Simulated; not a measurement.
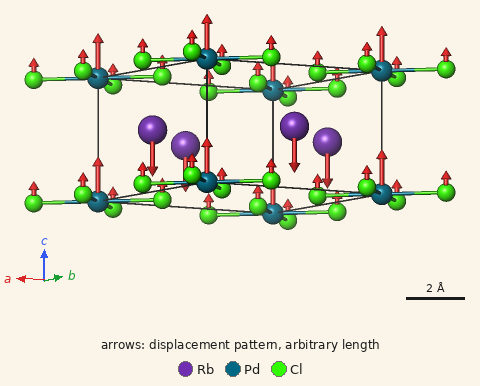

One vibrational mode of crystalline Rb$_{2}$PdCl$_{4}$ at the zone centre. The red arrows are the displacements of the atoms (eigenvector over the root of the mass), of arbitrary overall length and sign. A ball-and-stick model of the cell of the calculation, seen from a free direction. Only the shorter bonds are drawn.

All numbers below come from an electronic-structure code, DFT PBEsol, scalar-relativistic, plane waves, PAW.

Input
```yaml
crystal:
  lattice:
    - [7.1702145146, 0.0, 0.0]
    - [0.0, 7.1702145146, 0.0]
    - [0.0, 0.0, 4.3204275334]
  atoms:
    - { symbol: Rb, position: [0.0, 0.5, 0.5] }
    - { symbol: Rb, position: [0.5, 0.0, 0.5] }
    - { symbol: Pd, position: [0.0, 0.0, 0.0] }
    - { symbol: Cl, position: [0.2263782676, 0.2263782676, 0.0] }
    - { symbol: Cl, position: [0.7736217324, 0.7736217324, 0.0] }
    - { symbol: Cl, position: [0.7736217324, 0.2263782676, 0.0] }
    - { symbol: Cl, position: [0.2263782676, 0.7736217324, 0.0] }
basis:
  ecutwfc: 420
kpoints:
  mp_grid: { grid: [4, 4, 6] }
hamiltonian:
  xc: pbesol
scf:
  occupations: { method: gaussian, width: 0.05 }
output:
  eigenvalues: true
phonons:
  method: fd
  supercell: [1, 1, 1]
  amplitude: 0.02
  eigenvectors: true
  dielectric: false
```

Run as
```bash
dft run input.yaml --threads 2 --pin off --max-ram 5120MiB --backend cpu --events-out ev --progress --plain --runs-dir out
```

Frequencies are those without the non-analytic (LO–TO) term.

Q: Describe the mode and give its frequency.

A: This is the A₂u mode at 82 cm⁻¹, optical level 5 of 13, counted from below, infrared-active by symmetry. The Pd and Cl sublattices move against the Rb sublattice, along c; the kinetic energy is shared as Rb 55 %, Pd 37 %, Cl 8 %.

The PBEsol phonon run behind this needed 51 s of wall time on 2 threads of Arm Neoverse V2, with a peak memory of 0.69 GiB. The host was shared, so the time is rough. The program was a development build.
